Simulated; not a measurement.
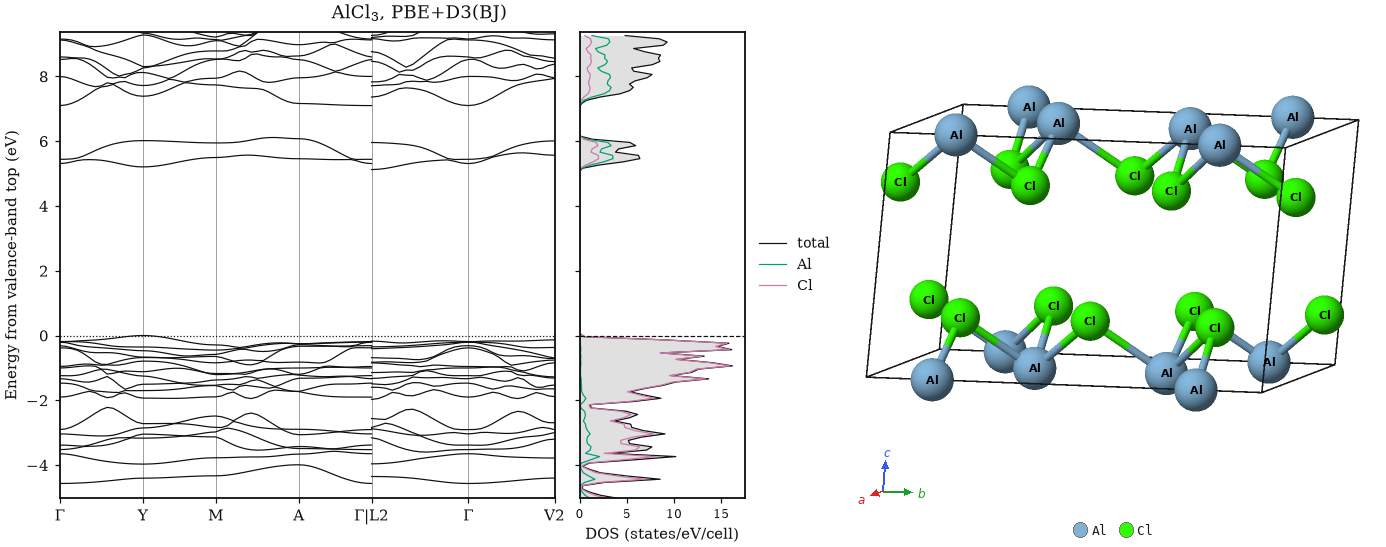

Band structure and density of states, beside the structure. Energies are counted from the top of the valence band. The partial curves are projected on Löwdin-orthogonalised atomic shells; they sum to less than the total at higher energies, where shells without a projector contribute.

The input:

```
crystal:
  lattice:
    - [2.9706733185, -5.142432565, 0.0004877953]
    - [2.9706733185, 5.142432565, 0.0004877953]
    - [-1.9332707341, 0.0, 5.8834760643]
  atoms:
    - { symbol: Al, position: [0.8334334617, 0.1665665383, 0.0] }
    - { symbol: Al, position: [0.1665665383, 0.8334334617, 0.0] }
    - { symbol: Cl, position: [0.0699101526, 0.4266131448, 0.7742167149] }
    - { symbol: Cl, position: [0.5733868552, 0.9300898474, 0.2257832851] }
    - { symbol: Cl, position: [0.9300898474, 0.5733868552, 0.2257832851] }
    - { symbol: Cl, position: [0.4266131448, 0.0699101526, 0.7742167149] }
    - { symbol: Cl, position: [0.2158837175, 0.2158837175, 0.2276004152] }
    - { symbol: Cl, position: [0.7841162825, 0.7841162825, 0.7723995848] }
basis:
  ecutwfc: 420
kpoints:
  mp_grid: { grid: [6, 6, 4] }
  band_path:
    path:
      - [[0.0, 0.0, 0.0], [-0.5, 0.5, 0.0], [-0.5, 0.5, 0.5], [0.0, 0.0, 0.5], [0.0, 0.0, 0.0]]
      - [[-0.5, 0.0, 0.5], [0.0, 0.0, 0.0], [-0.5, 0.0, 0.0]]
    npoints: 14
hamiltonian:
  xc: pbe
  dispersion: d3bj
scf:
  occupations: { method: gaussian, width: 0.02 }
  n_extra_bands: 20
output:
  forces: true
  stress: true
  eigenvalues: true
  populations: true
  dos: { projected: true, de: 0.02, nscf_kmesh: { grid: [9, 9, 6] } }
  bader: true
  write_density: true
  write_potential: true
  elf: true
  volumetric_format: npy
```

Run as:
```bash
dft run input.yaml --threads 2 --pin off --max-ram 5120MiB --backend cpu --events-out ev --progress --plain --runs-dir out
```

Q: Is there a gap? Give its size, its kind and where the band edges lie.

A: An insulator. The gap along this path is 5.12 eV and indirect, from the valence-band top at Y to the conduction-band bottom at L2; the smallest direct gap is 5.21 eV, at Y.

Q: How many bands meet at the valence-band top?

A: The top valence level at Y is a single band, not degenerate (spin aside).

Q: How much do the top valence band and the lowest conduction band disperse along the path?

A: The top valence band spans 0.4 eV and the lowest conduction band 0.5 eV.

Q: What are the direct gaps at Γ, Y and M?

A: The direct gaps are 5.50 eV at Γ, 5.21 eV at Y and 5.79 eV at M.

Q: Which states form the band edges?

A: By projected weight, the top eV of the valence band is Cl almost alone; the bottom eV of the conduction band is Al (65 %) and Cl (35 %).

Cost: the PBE+D3(BJ) single point behind this (8 atoms in its input) took 1.7 min on 2 threads of Intel Xeon at 2.7 GHz, with a peak memory of 0.88 GiB. The host was shared, and the program was a development build.
